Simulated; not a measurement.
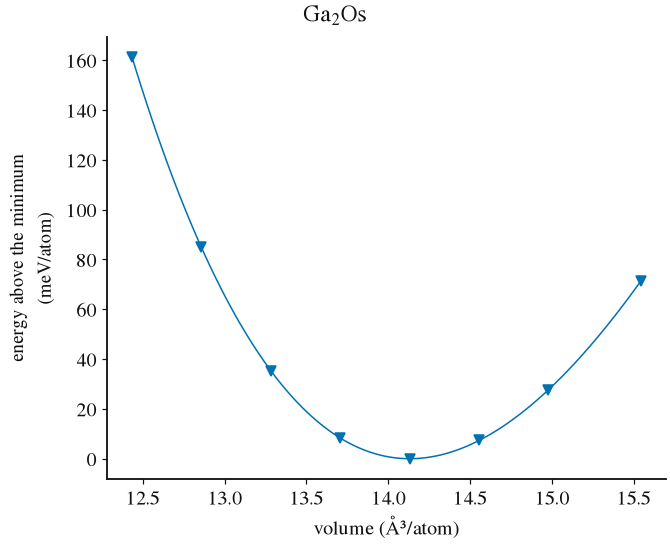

Plotted: energy above the minimum against volume for Ga₂Os, space group Fddd (No. 70).

The given structure:
```xyz
6
Lattice="0.0000 4.1285 4.3524 2.3591 0.0000 4.3524 2.3591 4.1285 0.0000" Properties=species:S:1:pos:R:3 pbc="T T T"
Ga    1.1795    0.6823    2.1762
Ga    1.1795    3.4462    2.1762
Ga    2.3591    1.3819    4.3524
Ga    2.3591    6.8751    4.3524
Os    3.5386    6.1927    6.5287
Os    2.3591    4.1285    4.3524
```

Calculation: third-order Birch-Murnaghan fit to density functional energies at scaled volumes of the given relaxed cell, shape and atoms relaxed at each volume (as far as symmetry leaves them free); energies count from the fitted minimum; plane waves with PAW datasets, Γ-centred k mesh. Level: r2SCAN, no spin polarisation.

wave cutoff 500 eV; k mesh 8×8×8; occupations Gaussian; smearing width 0.02 eV.

From this curve and the settings, what does the calculation give for the pressure and gap on the k mesh at the same points?

The pressure falls from 34.51 GPa at volume 12.435 Å³/atom to −14.62 GPa at 15.543 Å³/atom, and changes sign near 14.13 Å³/atom. The gap on the k mesh stays open and runs from 1.040 eV at volume 12.435 Å³/atom to 0.861 eV at 15.543 Å³/atom.

```
volume (Å³/atom)  pressure (GPa)  gap on the k mesh (eV)
          12.435           34.51                   1.040
          12.858           23.48                   1.012
          13.282           14.22                   0.983
          13.706            6.48                   0.961
          14.130            0.00                   0.936
          14.554           -5.40                   0.912
          14.978           -9.88                   0.891
          15.543          -14.62                   0.861
```

Wall time of the runs with 6 atoms in the input, where recorded: r2SCAN fixed-volume relaxation (7 runs), 53 s to 3.4 min each; r2SCAN cell relaxation, 4.1 min. They ran on one thread of AMD EPYC 9R45 (Zen 5) or Intel Xeon Platinum 8375C (Ice Lake). Launch command: `dft run input.yaml --threads 1 --pin off --max-ram 2560MiB --backend cpu --events-out ev --progress --plain --runs-dir out`. The times give a sense of scale, and aren't a controlled comparison. The hosts were shared, so the times are rough. The program was a development build.
